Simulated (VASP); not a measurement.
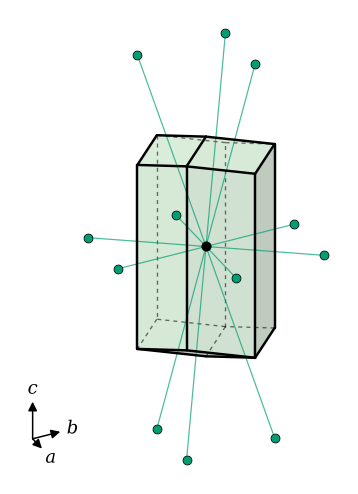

The Wigner–Seitz cell of the crystal's lattice, with lines to the lattice points that define its faces. Crystal: SrHgO₂, a cell listed in the Materials Project, as set up for an electronic-structure calculation. Geometry calculated from the standardised cell; symmetry tolerance 0.002 Å.

a = 3.848 Å, b = 3.848 Å, c = 19.125 Å, α = 90.00°, β = 90.00°, γ = 120.00°; space group R-3m, No. 166, hexagonal axes.

Which of Fedorov's five parallelohedra is it?

Answer. A rhombic dodecahedron: 12 faces (12 with 4 edges), 24 edges, 14 vertices. Its volume is that of the primitive cell, 81.8 Å³.

Which lattice vectors do the faces bisect?

Answer.
| example | length (Å) | faces | edges of each | area (Å²) |
| --- | --- | --- | --- | --- |
| a + b | 3.85 | 6 | 4 | 13.3 |
| 2/3 a + 1/3 b + 1/3 c | 6.75 | 6 | 4 | 4.5 |

Time and hardware: the PBE single point behind this (4 atoms in its input) took 5.5 min of wall time on one MPI rank of AMD EPYC 9R45 (Zen 5). Launch command: `mpirun -np 1 vasp_std > vasp.out`. The host was shared, so the time is rough.
